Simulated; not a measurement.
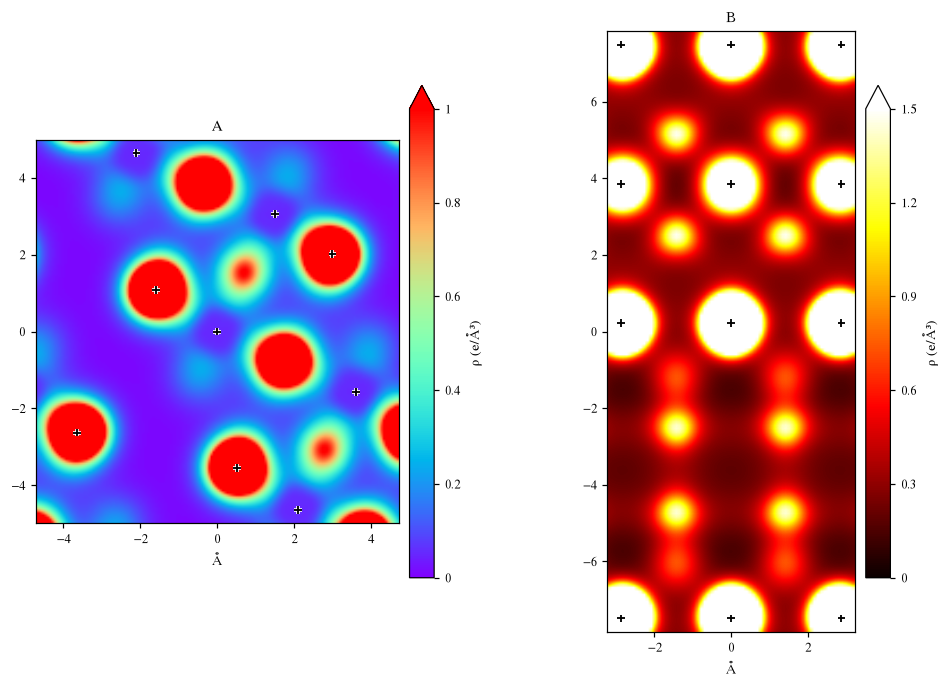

The valence charge density (pseudo) of 2 systems, each on a plane through atoms (crosses mark nuclei in the plane).

Theory: DFT r2SCAN, scalar-relativistic, plane waves, PAW.

System 1: Mo2N, the (010) plane of the conventional cell. Space group R-3m; a cell that goes back to a database of computed crystals (as listed there, or changed since), not necessarily the ambient phase; computed without spin polarisation.

```
CELL_PARAMETERS angstrom
2.88057 0.00000 0.00000
-1.44029 2.49465 0.00000
0.00000 0.00000 14.97250
ATOMIC_POSITIONS crystal
Mo 0.00000 0.00000 0.24283
Mo 0.66667 0.33333 0.57617
Mo 0.33333 0.66667 0.90950
Mo 0.66667 0.33333 0.09050
Mo 0.33333 0.66667 0.42383
Mo 0.00000 0.00000 0.75717
N 0.00000 0.00000 0.00000
N 0.66667 0.33333 0.33333
N 0.33333 0.66667 0.66667
```

System 2: Al2O3, the (010) plane of the standardised cell. Space group P1; a structure from a database of computed crystals, not necessarily the ambient phase; changed on purpose from its base cell (all Al atoms moved +0.050 Å, as atom 1 towards its neighbour atom 9 (O) at 1.987 A); not relaxed (largest force 0.6 eV/Å).

Match each panel to its system.

Answer. Panel A is system 2, Al2O3: the plane holds Al and O. Al–O (1.83 Å): the density is about 0.7 e/Å³ at the midpoint. Panel B is system 1, Mo2N: the plane holds Mo and N. Mo–Mo (2.88 Å): the density is about 0.3 e/Å³ at the midpoint.

Time and hardware: of two timed runs behind this (r2SCAN single point; inputs of 3 to 10 atoms), the shorter needed 46 s of wall time and the longer 49 s, on 1 to 2 threads of Intel Xeon Platinum 8488C (Sapphire Rapids). Launch command of the longer: `dft run input.yaml --threads 1 --pin off --max-ram 2560MiB --backend cpu --events-out ev --progress --plain --runs-dir out`. The hosts were shared with other jobs. The program was a development build.
